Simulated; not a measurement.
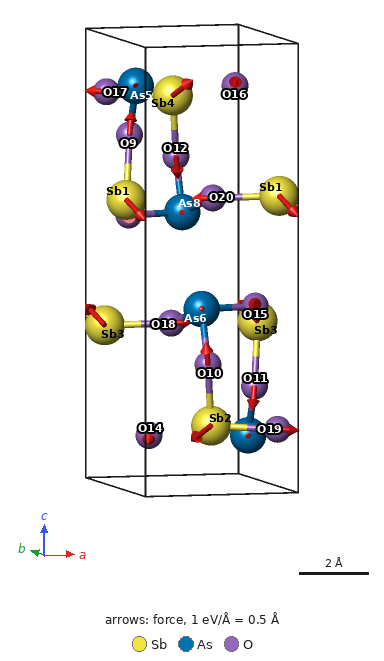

Starting geometry of crystalline SbAsO3 (set up in P2_1/c) with the computed forces as red arrows. The picture is a ball-and-stick view of the reduced cell, seen slightly off an axis. Lengths and directions refer to the drawn axes.

Method: DFT, PBE, plane-wave PAW, default files, scalar-relativistic. (plane-wave cutoff 420 eV; k-point mesh 6 × 2 × 4; occupations fermi dirac; smearing width 0.02 eV; no spin polarisation; atoms relaxed in a fixed cell; force threshold 0.02 eV/Å; at most 60 steps)

Q: What follows when this structure is relaxed?

A: It isn't relaxed: the largest force vector, on Sb atoms, is 2.25 eV/Å. The final displacements follow the starting forces only in part (cosine between the two patterns 0.59). Over 5 accepted moves (6 points after the start) the energy falls by 0.650 eV per cell of the calculation. The largest force component goes from 1.8 to 0.017 eV/Å. The line search rejected the trial step at point 3 of the run, counted from 0. The largest moves, 0.11 Å, are those of O atoms. Largest moves by element: O 0.11 Å, As 0.06 Å, Sb 0.03 Å. The cell stays as it was. Some distances before and after: O–Sb 1.948 → 2.040 Å, O–Sb 1.926 → 2.017 Å, O–Sb 1.968 → 2.041 Å, As–O 1.808 → 1.816 Å. Bond angles that change, for instance: Sb–O–As 120.3° → 116.9°, Sb–O–As 126.2° → 123.5°. The space group stays P2_1/c (No. 14).

The run behind this (20 atoms in its input) took 9.8 min of wall time on one thread of Arm Neoverse V1. Command: `dft run input.yaml --threads 1 --pin off --max-ram 3072MiB --backend cpu --events-out ev --progress --plain --runs-dir out`. The host was shared, so the time is rough. The program was a development build.
